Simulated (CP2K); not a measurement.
System: As, space group R-3m (No. 166).

Starting cell:
```
As
1.0
     4.13100    0.00000    0.00000
     2.41839    3.34911    0.00000
     2.41839    1.23667    3.11243
As
2
Direct
  0.22600 0.22600 0.22600
  0.77400 0.77400 0.77400
```

Method: DFT in Gaussian orbitals with a plane-wave density, no spin polarisation; energies at scaled volumes of the given cell, shape and fractions fixed, counted from the fit's minimum, third-order Birch-Murnaghan fit (CP2K 2026.2). Level: PBE.

```tsv
setting	value
k mesh	9×9×9
occupations	Fermi–Dirac
smearing width	0.05 eV
potentials	GTH PBE with UZH TZVP basis
density cutoff	6123 eV
program settings	ngrids 4, basis sets As TZVP-MOLOPT-PBE-GTH-q5, cutoff ry 450 Ry, rel cutoff ry 60 Ry
```

Predict the energy and pressure against volume. The volume takes the values 20.24, 20.67, 21.10, 21.53, 21.96, 22.39, 22.82 Å³/atom.

A third-order Birch–Murnaghan fit gives V0 = 22.80 Å³/atom, B0 = 68.3 GPa and B′ = 4.1. The energy falls from 75.15 meV/atom at volume 20.24 Å³/atom to 0.00 meV/atom at 22.82 Å³/atom. The pressure falls from 10.41 GPa at volume 20.24 Å³/atom to −0.06 GPa at 22.82 Å³/atom.

```tsv
volume (Å³/atom)	energy (meV/atom)	pressure (GPa)
20.24	75.15	10.41
20.67	50.18	8.21
21.10	30.86	6.21
21.53	16.63	4.41
21.96	7.03	2.77
22.39	1.61	1.28
22.82	0.00	-0.06
```

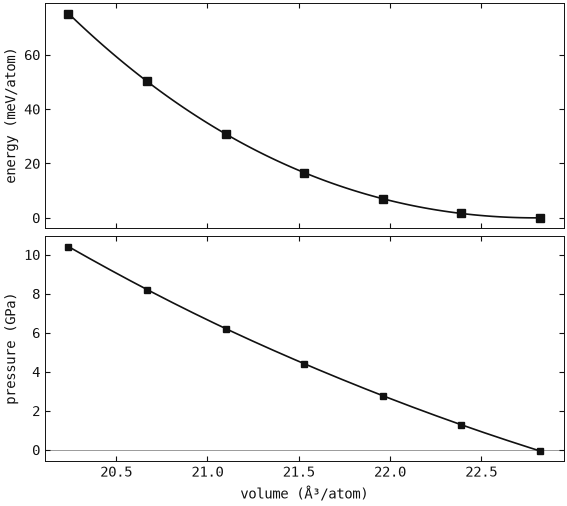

Limits of the calculation: the fit and the printed pressures may not fully agree, or the minimum may lie near the end of the range; the atomic fractions, and in a volume scan the shape, are frozen while scaling, which makes layered, chain and framework solids too stiff.

The PBE equation of state behind this (2 atoms in its input) needed 2 min of wall time on one thread of Arm Neoverse V1. The host was shared with other jobs, which can slow a run.
